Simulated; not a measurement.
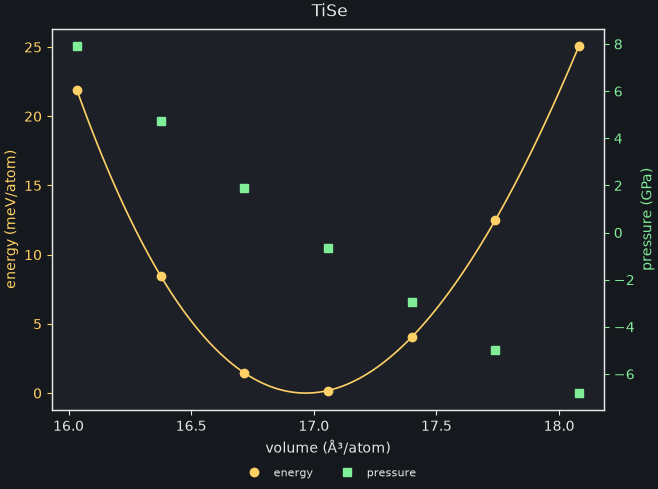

The plot gives the computed energy and pressure against volume for TiSe, space group P6_3/mmc (No. 194).

Cell as given: a = 3.559 Å, b = 3.559 Å, c = 6.220 Å, α = 90.00°, β = 90.00°, γ = 120.00°; 4 atoms.

How it was computed, with an electronic-structure code: plane-wave DFT, no spin polarisation; energies at scaled volumes of the given cell, shape and fractions fixed, counted from the fit's minimum, third-order Birch-Murnaghan fit. Level: PBEsol.

k mesh 9×9×5; occupations Fermi–Dirac; smearing width 0.05 eV; potentials built-in PAW; wave cutoff 420 eV; density cutoff 1680 eV.

Give the fitted equation-of-state parameters.

A third-order Birch–Murnaghan fit gives V0 = 16.97 Å³/atom, B0 = 123 GPa and B′ = 4.5.

How does the pressure vary with volume?

It falls from 7.92 GPa at volume 16.03 Å³/atom to −6.81 GPa at 18.08 Å³/atom, and changes sign near 16.97 Å³/atom.

Note: the atomic fractions, and in a volume scan the shape, are frozen while scaling, which makes layered, chain and framework solids too stiff.

A run of the PBEsol equation of state behind this (4 atoms in its input) took 31 s on one thread of Intel Xeon at 2.3 GHz. The host was shared with other jobs. The program was a development build.
